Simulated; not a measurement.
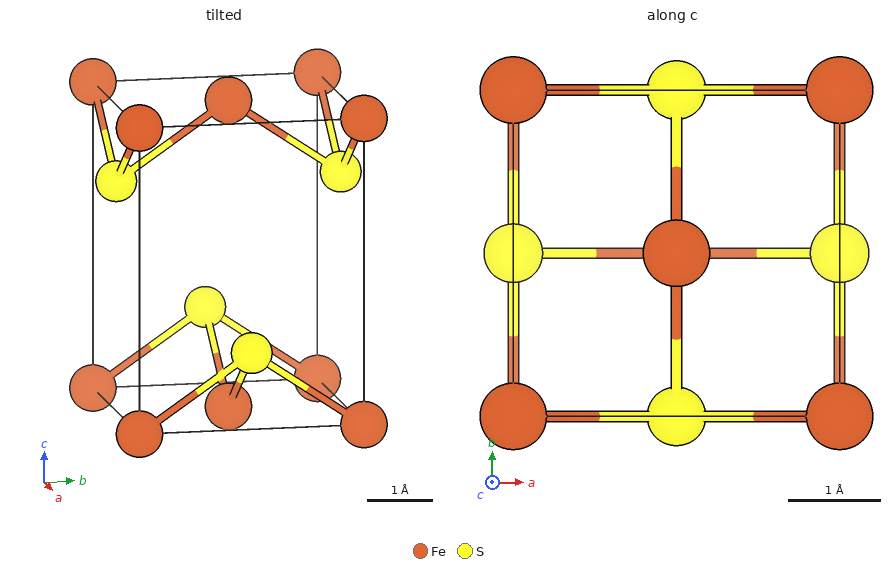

The structure above is drawn in ball-and-stick style and viewed slightly off an axis and along the c axis. Lines trace the edges of the conventional unit cell. Cell: a = 3.57 Å, b = 3.57 Å, c = 4.87 Å, α = 90.00°, β = 90.00°, γ = 90.00°.

Origin of the cell: a structure as deposited in the Crystallography Open Database. Earlier steps of the study may have refined or changed the cell and positions. An electronic-structure calculation with the program was run on it.

> State composition, symmetry and coordination.

Chemical formula FeS. It takes space group P4/nmm (No. 129) on a primitive tetragonal lattice. In the cell are 2 Fe, 2 S, which makes 2 formula units. The coordination shell of Fe holds four S in a tetrahedral arrangement at about 2.2 Å. S is linked to four Fe at about 2.2 Å. Some metal-metal contacts may not be counted. The contacts within bonding distance build FeS layers parallel to (001).

Setup: DFT PBE+D3(BJ), scalar-relativistic, plane waves, PAW; plane-wave cutoff 420 eV, 12×12×10 k-mesh, Gaussian smearing of 0.1 eV, no spin polarisation (a spin-restricted run, not always the ground state).

> Does it come out as a metal, or with a gap?

No gap: in this calculation bands cross the Fermi level.

> How are the electrons shared out in a Bader analysis?

Fe +0.57 e; S -0.57 e.

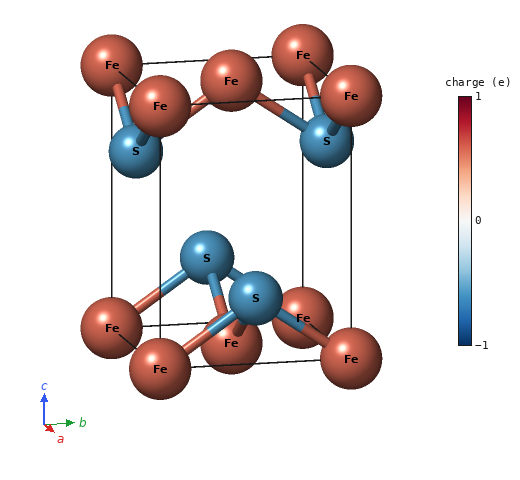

The atoms coloured by those charges. The run's cell of 4 atoms is drawn.

> Do the forces and the stress vanish for this geometry?

Yes. All forces vanish to within 0.01 eV/Å. The pressure is 0.0 GPa, close to zero.

Timing: a run of the PBE+D3(BJ) single point behind this (4 atoms in its input) took 61 s of wall time on one thread of Intel Xeon Platinum 8559C (Emerald Rapids). Command: `dft run input.yaml --threads 1 --pin off --max-ram 2560MiB --backend cpu --events-out ev --progress --plain --runs-dir out`. The host was shared, so the time is rough. The program was a development build.
